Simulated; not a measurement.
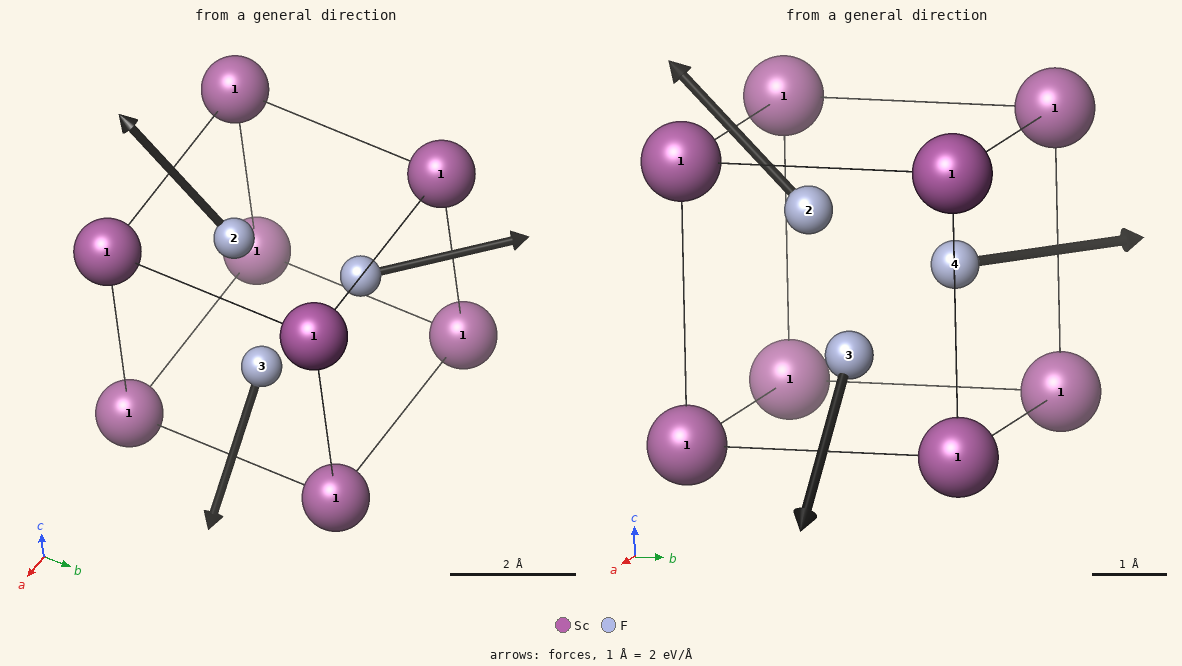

The crystal in a spheres-only representation, seen from two general directions. The frame is the simulation cell; atoms at its boundary are shown with their periodic copies. The arrows are the computed forces on the atoms.

System: ScF$_{3}$. The numbers come from an electronic-structure code, DFT r2SCAN, scalar-relativistic, plane waves, PAW, using a 500 eV plane-wave basis, a 6×6×6 k-point grid, Gaussian smearing of 0.05 eV, no spin polarisation.

**Is the structure at a minimum of the energy?**

No. The atoms still feel forces of up to about 5 eV/Å, far above a usual threshold of 0.01 to 0.03 eV/Å.

**Name the atom under the greatest force.**

All F atoms, about 5 eV/Å.

The initial geometry was a structure as deposited in the Crystallography Open Database. The cell was then strained or its atoms displaced on purpose. It was run through an electronic-structure code as a DFT input.

Cost: the r2SCAN single point behind this (4 atoms in its input) needed 13 s of wall time on one thread of Arm Neoverse V1, with a peak memory of 0.45 GiB. The host was shared, so the time is rough. The program was a development build.
